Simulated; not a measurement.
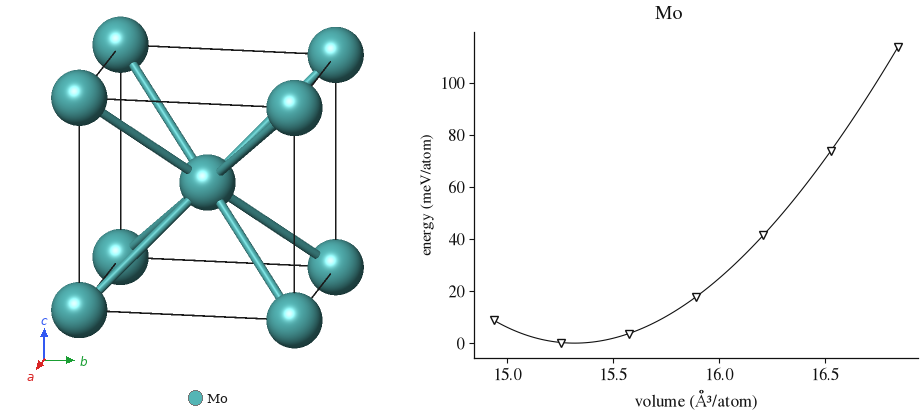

The plot gives the computed energy against volume for Mo, space group Im-3m (No. 229). The conventional cell is drawn beside the plot.

The given structure:
```
Mo
1.0
    -1.58381    1.58381    1.58381
     1.58381   -1.58381    1.58381
     1.58381    1.58381   -1.58381
Mo
1
Direct
  0.00000 0.00000 0.00000
```

Calculation: plane-wave DFT, no spin polarisation; energies at scaled volumes of the given cell, shape and fractions fixed, counted from the fit's minimum, third-order Birch-Murnaghan fit. Level: PBEsol.

- k mesh: 12×12×12
- occupations: Fermi–Dirac
- smearing width: 0.05 eV
- potentials: built-in PAW
- wave cutoff: 420 eV
- density cutoff: 1680 eV

From this curve and the settings, what does the calculation give for the pressure at the same points?

The pressure falls from 7.52 GPa at volume 14.94 Å³/atom to −21.93 GPa at 16.85 Å³/atom, and changes sign near 15.32 Å³/atom.

| volume (Å³/atom) | pressure (GPa) |
| --- | --- |
| 14.94 | 7.52 |
| 15.26 | 1.18 |
| 15.57 | −4.51 |
| 15.89 | −9.61 |
| 16.21 | −14.18 |
| 16.53 | −18.27 |
| 16.85 | −21.93 |

Time and hardware: the PBEsol equation of state behind this took 5.7 s of wall time on 2 threads of Arm Neoverse V1. The host was shared, and the program was a development build.
